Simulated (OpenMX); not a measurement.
**Energy of ZrB$_{2}$ along an even scaling of the cell**

System: ZrB$_{2}$ (3 atoms in the cell).
Method: Kohn-Sham DFT of a periodic cell, PBE, OpenMX 2013 PBE set, no spin polarisation (OpenMX 3.8.5).

The 7 runs differ only in the geometry, by an even scaling of the cell at fixed fractional positions. The structure derives from an entry of the Crystallography Open Database.

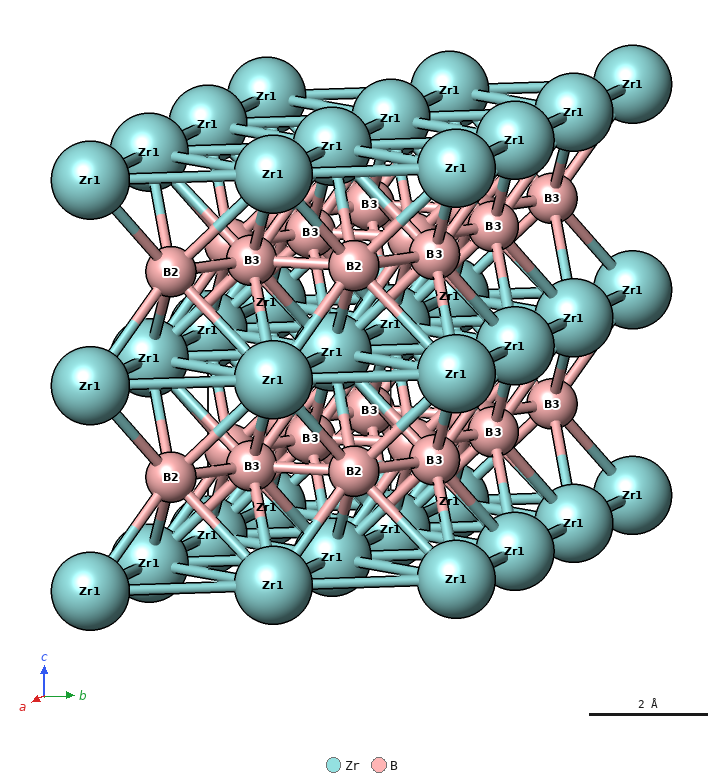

Figure 1. The structure of run 4 (ball-and-stick view of the cell of the calculation, repeated 3 × 2 × 2, seen slightly off an axis; atoms are numbered from 1 in the order of the input). An atom can appear more than once, as a periodic image.

**Input of run 4**
```
System.CurrrentDirectory             ./
System.Name                          ZrB2
DATA.PATH                            ./DFT_DATA13
level.of.stdout                      1
level.of.fileout                     0
Species.Number                       2
<Definition.of.Atomic.Species
  Zr  Zr7.0-s3p2d2           Zr_PBE13
  B   B7.0-s2p2d1            B_PBE13
Definition.of.Atomic.Species>

Atoms.Number                         3
Atoms.SpeciesAndCoordinates.Unit     FRAC
<Atoms.SpeciesAndCoordinates
    1  Zr    0.0000000000    0.0000000000    0.0000000000   6.000  6.000
    2  B     0.6666666667    0.3333333333    0.5000000000   1.500  1.500
    3  B     0.3333333333    0.6666666667    0.5000000000   1.500  1.500
Atoms.SpeciesAndCoordinates>

Atoms.UnitVectors.Unit               Ang
<Atoms.UnitVectors
     3.1700000000    0.0000000000    0.0000000000
    -1.5850000000    2.7453005300    0.0000000000
     0.0000000000    0.0000000000    3.5330000000
Atoms.UnitVectors>

scf.XcType                           GGA-PBE
scf.SpinPolarization                 off
scf.ElectronicTemperature            580.226
scf.energycutoff                     400.0
scf.maxIter                          100
scf.EigenvalueSolver                 band
scf.Kgrid                            11 11 9
scf.Mixing.Type                      rmm-diisk
scf.Init.Mixing.Weight               0.05
scf.Min.Mixing.Weight                0.001
scf.Max.Mixing.Weight                0.3
scf.Mixing.History                   25
scf.Mixing.StartPulay                8
scf.criterion                        1.0e-8
scf.stress.tensor                    on
MD.Type                              nomd
```

Command:
```bash
openmx ZrB2.dat -nt 1 > ZrB2.std
```

Run 3 has the same physical settings and fractional positions; its lattice vectors (Å) are:
```
   3.148724    0.000000    0.000000
  -1.574362    2.726875    0.000000
   0.000000    0.000000    3.509288
```

**Results, with one run withheld**

| run | volume per atom (Å³) | free energy per atom, from the lowest run given (meV) |
| --- | --- | --- |
| 1 | 9.634 | 38.57 |
| 2 | 9.839 | 18.34 |
| 3 | 10.044 | ? |
| 4 | 10.249 | 0.00 |
| 5 | 10.454 | 0.60 |
| 6 | 10.659 | 6.87 |
| 7 | 10.864 | 18.31 |

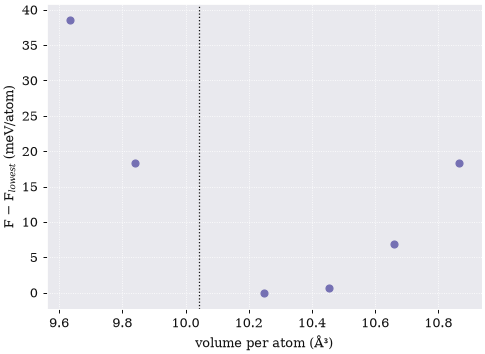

Figure 2. Free energy per atom of the runs given; the dotted line marks run 3.

Estimate the energy of run 3 from the others.

A cubic polynomial in V^(−2/3) (the Birch–Murnaghan form), fitted to the 6 runs given, misses them by at most 0.02 meV per atom. With x = V^(−2/3) − 0.21168 Å⁻², it reads F = −0.18483 + 669.21 x + 3.8752e+05 x² − 1.1401e+05 x³ (meV per atom). At run 3 it gives 5.71 meV per atom, and the run itself gives 5.72. The fit has its minimum at 10.331 Å³ per atom, where V d²F/dV² gives 238 GPa. Cell shape and fractional positions are held, so this is the stiffness under even scaling; the relaxed bulk modulus wasn't computed.

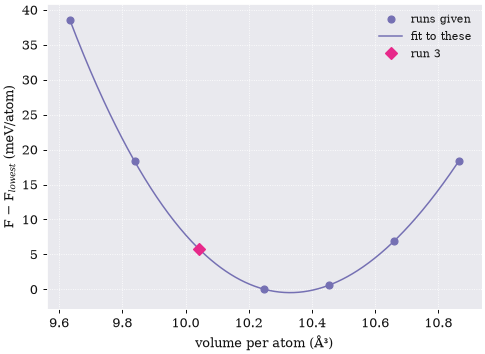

Figure 3. The fit and the withheld run.

**Some lines of the output (run 3)**
```
[...]
  Cell_Volume =    203.336515331176 (Bohr^3)
        Total energy (Hartree) at MD = 1
   kloop=0
   kloop=1
   kloop=544
```

Notes: With a small basis of atomic orbitals these values can differ much from converged plane-wave results.

Cost: 7 timed runs behind this (PBE single point; inputs of 3 atoms) took 2.8 to 3.3 min of wall time each (median 3 min), on one thread of Arm Neoverse V1. The hosts were shared, so the times are rough.
